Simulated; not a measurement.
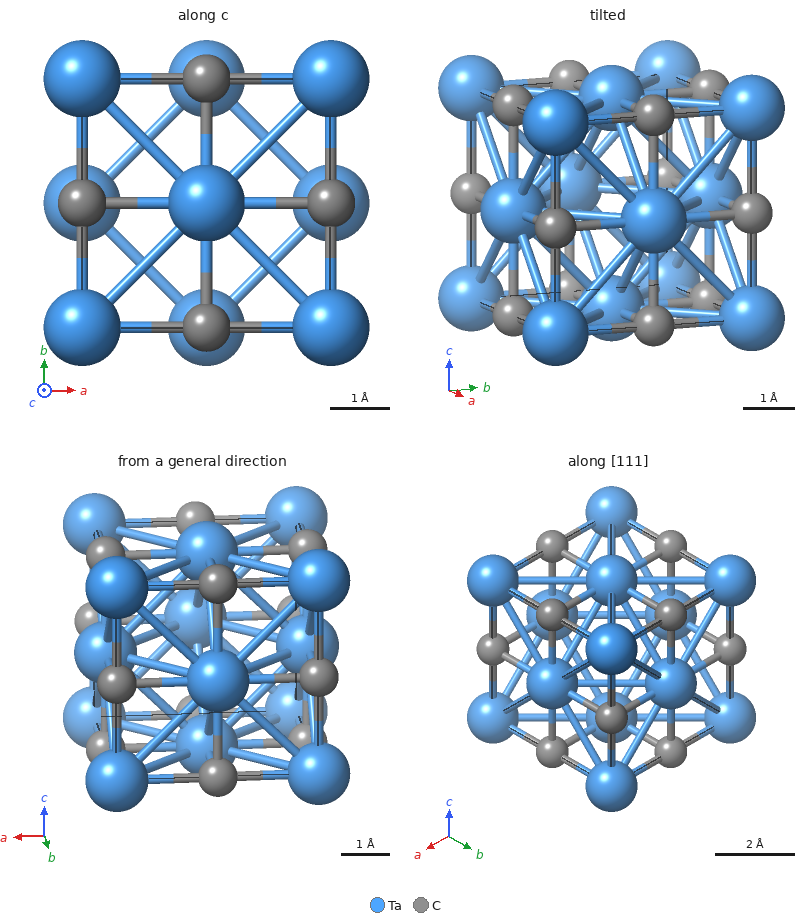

Ball-and-stick model, viewed along the c axis, slightly off an axis, from a general direction and along [111]. The edges of the conventional unit cell are marked.

The lattice constants are a = 4.266 Å, b = 4.266 Å, c = 4.266 Å, α = 90.00°, β = 90.00°, γ = 90.00°.

Connected in the drawing: C–Ta up to 2.69 Å, Ta–Ta up to 3.13 Å (cut-off distances).

The composition is Ta₄C₃.

What is the Hermann-Mauguin symbol of the space group?

Answer. Pm-3m (No. 221), with Ta on 3c, Ta on 1a and C on 3d.

In how many dimensions do the bonds extend?

Answer. The bonds build a three-dimensional framework.

Starting structure: a structure listed in the Materials Project. The cell was then strained or its atoms displaced on purpose. The program was used for an electronic-structure calculation on it.

At this level of theory the run's own cell isn't at rest (compressed, at 36 GPa), so its distances can differ from those at equilibrium, the more so the softer the solid.

Cost: the PBEsol single point behind this (7 atoms in its input) took 2.4 s (wall time) on 2 threads of Intel Xeon 6975P-C (Granite Rapids), with a peak memory of 0.45 GiB. The host was shared with other jobs. The program was a development build.
